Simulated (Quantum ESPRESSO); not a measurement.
# MgSe: 7 runs along one coordinate

System: MgSe (2 atoms in the cell).
Method: Kohn-Sham DFT of a periodic cell, PBE, SSSP 1.3 efficiency PBE, no spin polarisation (Quantum ESPRESSO 7.5).

The 7 runs differ only in the geometry, by an even scaling of the cell at fixed fractional positions. The structure derives from a Materials Project entry.

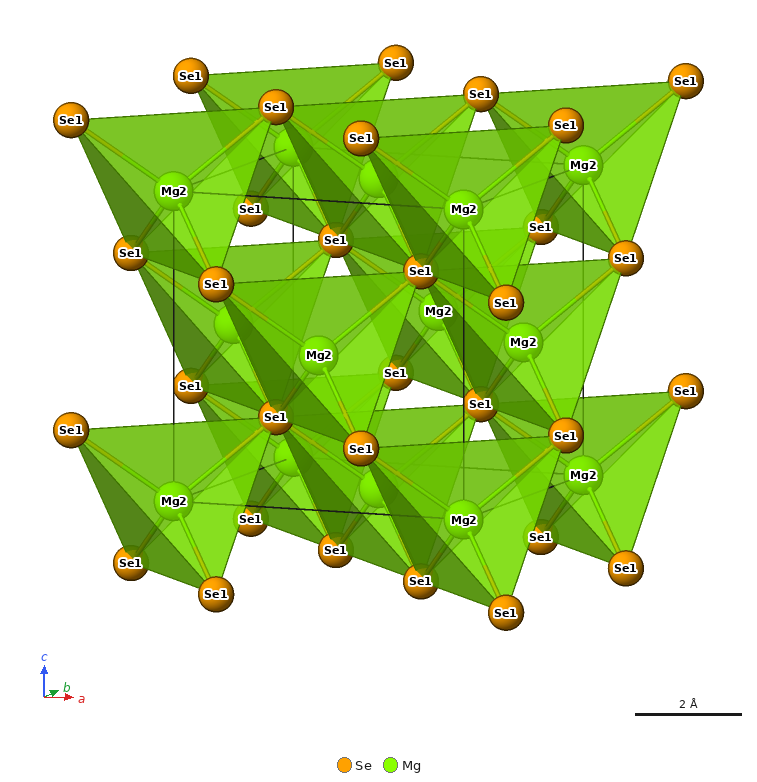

Figure 1. The structure of run 4 (polyhedral view of the cell 4 times as large as that of the calculation, set on its symmetry axes, seen slightly off an axis; polyhedra are completed across the faces of the cell; atoms are numbered from 1 in the order of the input).

**Input of run 4**
```
&CONTROL
  calculation = 'scf'
  prefix = 'pwscf'
  outdir = './tmp'
  pseudo_dir = './pseudo'
  tprnfor = .true.
  tstress = .true.
  disk_io = 'nowf'
/
&SYSTEM
  ibrav = 0
  nat = 2
  ntyp = 2
  ecutwfc = 55
  ecutrho = 440
  nbnd = 9
  occupations = 'smearing'
  smearing = 'fd'
  degauss = 0.00367493
/
&ELECTRONS
  conv_thr = 4d-10
  electron_maxstep = 120
  mixing_beta = 0.5
/
ATOMIC_SPECIES
Se    78.9710 Se_pbe_v1.uspp.F.UPF
Mg    24.3050 Mg.pbe-n-kjpaw_psl.0.3.0.UPF
CELL_PARAMETERS angstrom
   0.0000000000    2.9689276942    2.9689276942
   2.9689276942    0.0000000000    2.9689276942
   2.9689276942    2.9689276942    0.0000000000
ATOMIC_POSITIONS crystal
Se     0.7500000000    0.7500000000    0.7500000000
Mg     0.0000000000    0.0000000000    0.0000000000
K_POINTS automatic
8 8 8 0 0 0
```

Command:
```bash
OMP_NUM_THREADS=1 pw.x -in pw.in > pw.out
```

Lattice vectors (Å) and fractional positions of run 4:
```
   0.000000    2.968928    2.968928
   2.968928    0.000000    2.968928
   2.968928    2.968928    0.000000
Se  0.750000  0.750000  0.750000
Mg  0.000000  0.000000  0.000000
```

Run 2 differs from it as follows:
```diff
-   0.0000000000    2.9689276942    2.9689276942
-   2.9689276942    0.0000000000    2.9689276942
-   2.9689276942    2.9689276942    0.0000000000
+   0.0000000000    2.9288021309    2.9288021309
+   2.9288021309    0.0000000000    2.9288021309
+   2.9288021309    2.9288021309    0.0000000000
```

**Results, with one run withheld**

| run | volume per atom (Å³) | free energy per atom, from the lowest run given (meV) | pressure (GPa) | gap on the mesh (eV) |
| --- | --- | --- | --- | --- |
| 1 | 24.600 | 31.87 | 4.85 | 2.94 |
| 2 | 25.123 | ? | ? | ? |
| 3 | 25.646 | 8.57 | 2.36 | 2.75 |
| 4 | 26.170 | 2.62 | 1.29 | 2.66 |
| 5 | 26.693 | 0.00 | 0.32 | 2.58 |
| 6 | 27.216 | 0.38 | −0.55 | 2.49 |
| 7 | 27.740 | 3.49 | −1.35 | 2.42 |

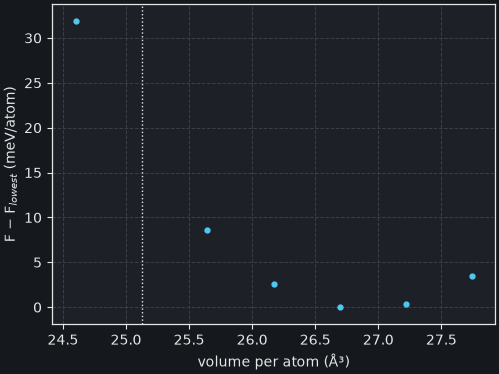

Figure 2. Free energy per atom of the runs given; the dotted line marks run 2.

Estimate the energy of run 2 from the others.

A cubic polynomial in V^(−2/3) (the Birch–Murnaghan form), fitted to the 6 runs given, misses them by under 0.01 meV per atom. With x = V^(−2/3) − 0.11305 Å⁻², it reads F = 1.6161 + 2240.8 x + 6.9441e+05 x² + 4.2896e+05 x³ (meV per atom). At run 2 it gives 18.19 meV per atom, and the run itself gives 18.19. The slope of the fit gives a pressure −dF/dV of 3.55 GPa there, and the run prints 3.54 GPa. The fit has its minimum at 26.883 Å³ per atom, where V d²F/dV² gives 45.5 GPa: the bulk modulus at this level, since symmetry fixes the shape and the positions. The gap on the mesh goes, without turning, from 2.94 eV in run 1 to 2.42 eV in run 7; run 2 has 2.84 eV. These are gaps of this functional on this mesh, which can miss the band edges; they aren't the measured gap.

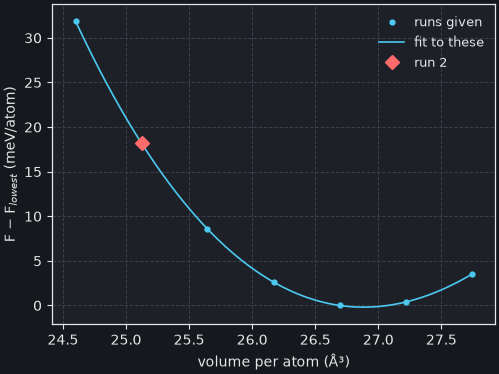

Figure 3. The fit and the withheld run.

**Some lines of the output (run 2)**
```
[...]
     unit-cell volume          =     339.0757 (a.u.)^3
     number of k points=    29  Fermi-Dirac smearing, width (Ry)=  0.0037
     total energy              =     -77.38521949 Ry
     total energy              =     -77.40085494 Ry
     total energy              =     -77.40129138 Ry
     total energy              =     -77.40143261 Ry
     total energy              =     -77.40153328 Ry
     total energy              =     -77.40153338 Ry
     total energy              =     -77.40153344 Ry
     the Fermi energy is     4.1337 ev
!    total energy              =     -77.40153345 Ry
     The total energy is F=E-TS. E is the sum of the following terms:
     Computing stress (Cartesian axis) and pressure
          total   stress  (Ry/bohr**3)                   (kbar)     P=       35.37
```

Timing: 7 timed runs behind this (PBE single point; inputs of 2 atoms) needed 17 to 18 s of wall time each (median 18 s), on one thread of Arm Neoverse V1. The hosts were shared, so the times are rough.
